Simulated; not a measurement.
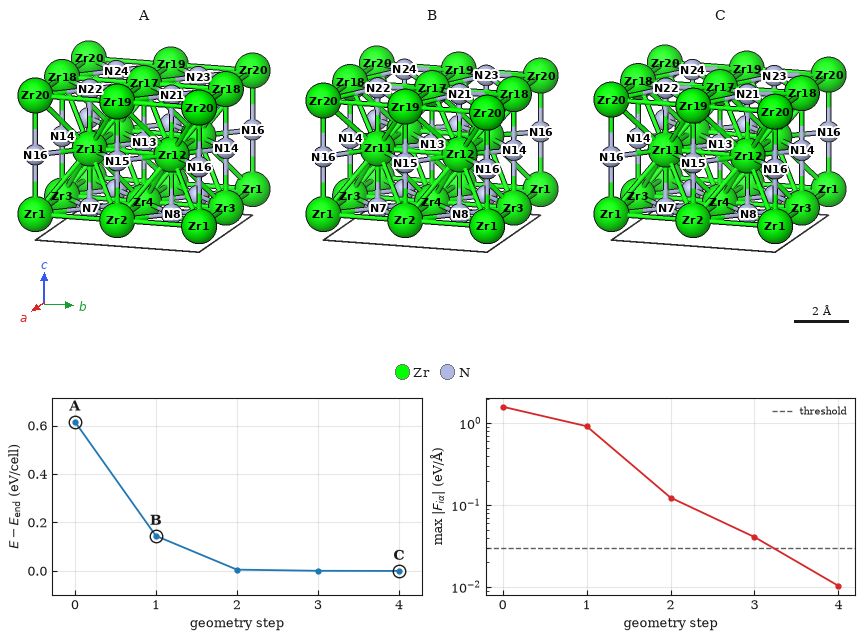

Frames of a constrained relaxation of a slab of composition ZrN (cut from the Fm-3m phase), marked on the history of the run. The picture is a ball-and-stick view of the cell of the calculation, outlined in the plane, without the vacuum (origin shifted), seen slightly off an axis.

Case: clean slab, lower planes held. The slab is the (1 0 0) face of ZrN. 8 atoms are held fixed.

These are results of DFT PBE+D3(BJ), scalar-relativistic, plane waves, PAW, not measurements.

Input file:
```yaml
crystal:
  lattice:
    - [6.4475937667, 0.0, 0.0]
    - [0.0, 6.4475937667, 0.0]
    - [0.0, 0.0, 20.5591372748]
  atoms:
    - { symbol: Zr, position: [0.25, 0.25, 0.3891213864] }
    - { symbol: Zr, position: [0.25, 0.75, 0.3891213864] }
    - { symbol: Zr, position: [0.75, 0.25, 0.3891213864] }
    - { symbol: Zr, position: [0.75, 0.75, 0.3891213864] }
    - { symbol: "N", position: [0.5, 0.5, 0.3891213864] }
    - { symbol: "N", position: [0.5, 0.0, 0.3891213864] }
    - { symbol: "N", position: [0.0, 0.5, 0.3891213864] }
    - { symbol: "N", position: [0.0, 0.0, 0.3891213864] }
    - { symbol: Zr, position: [0.5, 0.5, 0.5] }
    - { symbol: Zr, position: [0.5, 0.0, 0.5] }
    - { symbol: Zr, position: [0.0, 0.5, 0.5] }
    - { symbol: Zr, position: [0.0, 0.0, 0.5] }
    - { symbol: "N", position: [0.75, 0.75, 0.5] }
    - { symbol: "N", position: [0.75, 0.25, 0.5] }
    - { symbol: "N", position: [0.25, 0.75, 0.5] }
    - { symbol: "N", position: [0.25, 0.25, 0.5] }
    - { symbol: Zr, position: [0.75, 0.75, 0.6108786136] }
    - { symbol: Zr, position: [0.75, 0.25, 0.6108786136] }
    - { symbol: Zr, position: [0.25, 0.75, 0.6108786136] }
    - { symbol: Zr, position: [0.25, 0.25, 0.6108786136] }
    - { symbol: "N", position: [0.0, 0.0, 0.6108786136] }
    - { symbol: "N", position: [0.0, 0.5, 0.6108786136] }
    - { symbol: "N", position: [0.5, 0.0, 0.6108786136] }
    - { symbol: "N", position: [0.5, 0.5, 0.6108786136] }
basis:
  ecutwfc: 420
kpoints:
  mp_grid: { grid: [3, 3, 1] }
hamiltonian:
  xc: pbe
  dispersion: d3bj
scf:
  occupations: { method: gaussian, width: 0.1 }
output:
  forces: true
  eigenvalues: true
relax:
  adjacent_minimum: "off"
  f_tol: 0.03
  max_steps: 70
  constraints: [{ sites: [0, 1, 2, 3, 4, 5, 6, 7] }]
efield:
  axis: 3
  dipole_correction: true
  ramp_width: 0.04
```

Command:
```bash
dft run input.yaml --threads 4 --pin off --max-ram 10240MiB --backend cpu --events-out ev --progress --plain --runs-dir out
```

Question: What happens along the run?

Answer: The largest moves, 0.16 Å, are those of Zr17, Zr18, Zr19 and Zr20. Zr17 goes along the normal (−c). Largest moves by element: Zr 0.16 Å, N 0.08 Å. The lattice vectors keep their values. Some distances before and after: Zr10–Zr17 3.224 → 3.140 Å, N13–Zr17 2.280 → 2.198 Å, Zr10–N23 2.280 → 2.359 Å, N5–Zr9 2.280 → 2.241 Å. Bond angles that change, for instance: Zr17–N21–Zr20 180.0° → 170.0°, Zr12–N21–Zr17 90.0° → 85.0°. Over 4 geometry steps the energy falls by 0.616 eV per cell of the calculation. The largest force component left free by the constraints goes from 1.6 to 0.01 eV/Å. The run took 40 s on 4 threads of Arm Neoverse V2 (shared host), peak memory 1.6 GiB. From step 0 to 1: Zr atoms move most (0.20 Å), energy −0.472 eV per cell of the calculation. From step 1 to 4: Zr atoms move most (0.04 Å), energy −0.145 eV per cell of the calculation.

```
step  E − E(0), meV/atom  largest force component, eV/Å
   0                0.00                         1.5953
   1              -19.65                         0.9221
   2              -25.46                         0.1237
   3              -25.66                         0.0408
   4              -25.68                         0.0103
```
